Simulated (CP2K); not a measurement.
## TiRh: 6 runs along one coordinate

System: TiRh (P4/mmm, 2 atoms in the cell).
Method: Kohn-Sham DFT of a periodic cell, PBE, GTH-PBE with UZH-TZVP basis, no spin polarisation (CP2K 2026.2).

The 6 runs differ only in the geometry, by an even scaling of the cell at fixed fractional positions. The structure derives from an entry of the Crystallography Open Database.

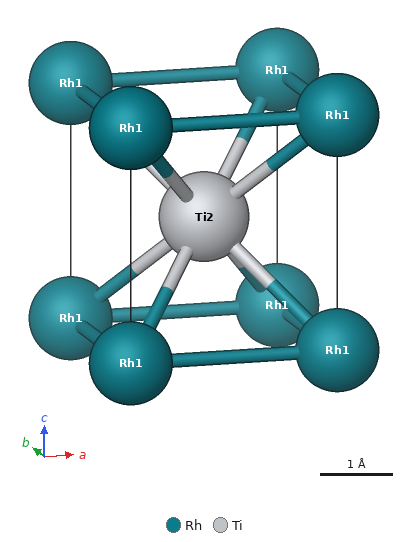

Figure 1. The structure of run 4 (ball-and-stick view of the cell of the calculation, seen slightly off an axis; atoms are numbered from 1 in the order of the input).

### Input of run 4
```
&GLOBAL
  PROJECT tirh_eos
  RUN_TYPE ENERGY_FORCE
  PRINT_LEVEL LOW
&END GLOBAL
&FORCE_EVAL
  METHOD QS
  STRESS_TENSOR ANALYTICAL
  &DFT
    BASIS_SET_FILE_NAME BASIS_MOLOPT_UZH
    POTENTIAL_FILE_NAME POTENTIAL_UZH
    WFN_RESTART_FILE_NAME previous-RESTART.kp
    &MGRID
      CUTOFF 450
      REL_CUTOFF 60
      NGRIDS 4
    &END MGRID
    &QS
      METHOD GPW
      EPS_DEFAULT 1.0E-10
    &END QS
    &KPOINTS
      SCHEME MONKHORST-PACK 9 9 8
      GAMMA_CENTERED T
      SYMMETRY T
      SYMMETRY_BACKEND SPGLIB
    &END KPOINTS
    &SCF
      SCF_GUESS RESTART
      EPS_SCF 1.0E-6
      MAX_SCF 100
      ADDED_MOS 16
      CHOLESKY OFF
      EPS_EIGVAL 1.0E-7
      &DIAGONALIZATION ON
        ALGORITHM STANDARD
      &END DIAGONALIZATION
      &MIXING ON
        METHOD BROYDEN_MIXING
        ALPHA 0.4
        BETA 1.5
        NBUFFER 8
      &END MIXING
      &SMEAR ON
        METHOD FERMI_DIRAC
        ELECTRONIC_TEMPERATURE [K] 580.226
      &END SMEAR
    &END SCF
    &XC
      &XC_FUNCTIONAL
        &GGA_X_PBE
        &END GGA_X_PBE
        &GGA_C_PBE
        &END GGA_C_PBE
      &END XC_FUNCTIONAL
    &END XC
    &PRINT
      &KPOINTS ON
      &END KPOINTS
      &MULLIKEN ON
      &END MULLIKEN
      &MO ON
        ENERGIES T
        OCCUPATION_NUMBERS T
        &EACH
          QS_SCF 0
        &END EACH
        ADD_LAST NUMERIC
      &END MO
    &END PRINT
  &END DFT
  &SUBSYS
    &CELL
      A 3.0077886562 0.0000000000 0.0000000000
      B 0.0000000000 3.0077886562 0.0000000000
      C 0.0000000000 0.0000000000 3.3721860770
      PERIODIC XYZ
    &END CELL
    &COORD
      SCALED
      Rh  0.0000000000 0.0000000000 0.0000000000
      Ti  0.5000000000 0.5000000000 0.5000000000
    &END COORD
    &KIND Rh
      BASIS_SET TZVP-MOLOPT-PBE-GTH-q17
      POTENTIAL GTH-PBE-q17
    &END KIND
    &KIND Ti
      BASIS_SET TZVP-MOLOPT-PBE-GTH-q12
      POTENTIAL GTH-PBE-q12
    &END KIND
    &PRINT
      &ATOMIC_COORDINATES ON
      &END ATOMIC_COORDINATES
      &CELL ON
      &END CELL
      &SYMMETRY ON
      &END SYMMETRY
    &END PRINT
  &END SUBSYS
  &PRINT
    &FORCES ON
    &END FORCES
    &STRESS_TENSOR ON
    &END STRESS_TENSOR
  &END PRINT
&END FORCE_EVAL
```

Command:
```bash
OMP_NUM_THREADS=1 cp2k.psmp -i tirh_eos.inp -o tirh_eos.out
```

Run 3 differs from it as follows:
```diff
-      A 3.0077886562 0.0000000000 0.0000000000
-      B 0.0000000000 3.0077886562 0.0000000000
-      C 0.0000000000 0.0000000000 3.3721860770
+      A 2.9679457045 0.0000000000 0.0000000000
+      B 0.0000000000 2.9679457045 0.0000000000
+      C 0.0000000000 0.0000000000 3.3275161011
```

### Results, with one run withheld

| run | volume per atom (Å³) | free energy per atom, from the lowest run given (meV) | pressure (GPa) |
| --- | --- | --- | --- |
| 1 | 14.057 | 42.95 | 15.22 |
| 2 | 14.356 | 19.44 | 10.06 |
| 3 | 14.656 | ? | ? |
| 4 | 15.254 | 0.00 | −2.44 |
| 5 | 15.553 | 7.73 | −5.78 |
| 6 | 15.852 | 21.37 | −8.77 |

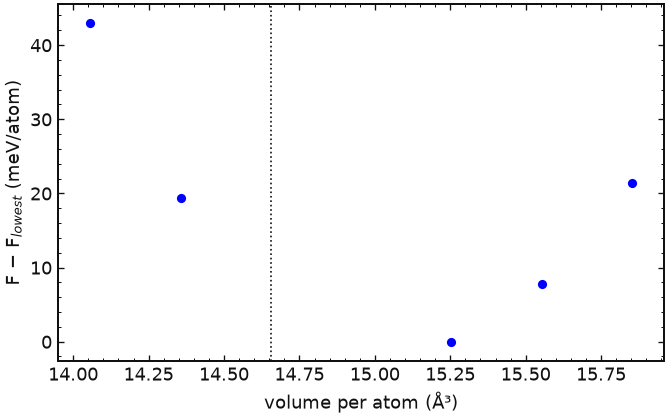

Figure 2. Free energy per atom of the runs given; the dotted line marks run 3.

Estimate the energy of run 3 from the others.

A cubic polynomial in V^(−2/3) (the Birch–Murnaghan form), fitted to the 5 runs given, misses them by under 0.01 meV per atom. With x = V^(−2/3) − 0.16451 Å⁻², it reads F = −1.3681 + 732.4 x + 7.5066e+05 x² + 1.0593e+06 x³ (meV per atom). At run 3 it gives 5.02 meV per atom, and the run itself gives 5.06. The slope of the fit gives a pressure −dF/dV of 5.42 GPa there, and the run prints 5.43 GPa. The fit has its minimum at 15.054 Å³ per atom, where V d²F/dV² gives 191 GPa. Cell shape and fractional positions are held, so this is the stiffness under even scaling; the relaxed bulk modulus wasn't computed.

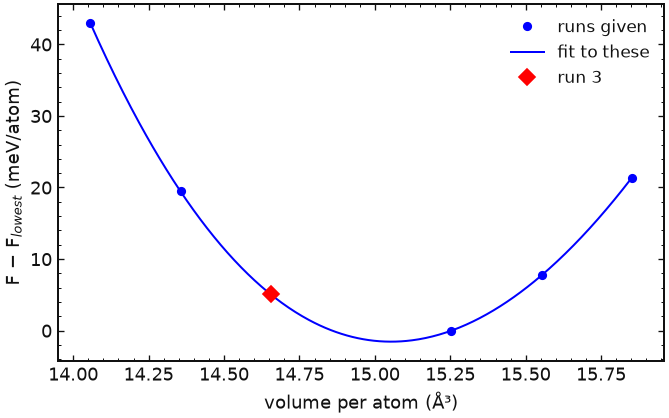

Figure 3. The fit and the withheld run.

### Some lines of the output (run 3)
```
[...]
 CELL| Volume [angstrom^3]:                                            29.311097
 CELL_REF| Volume [angstrom^3]:                                        29.311097
                        Smear method:                                FERMI_DIRAC
  Step     Update method      Time    Convergence         Total energy    Change
  Fermi energy:                                                 0.56073361614771
  Total energy:                                              -167.66542637212663
  Total energy (extrapolated to T->0):                       -167.66504781269734
 MO| E(Fermi):            0.560734 a.u.         15.258338 eV
```

Timing: 6 timed runs behind this (PBE single point; inputs of 2 atoms) took 3.7 to 4.1 min of wall time each (median 3.8 min), on one thread of Arm Neoverse N1. The hosts were shared, so the times are rough.
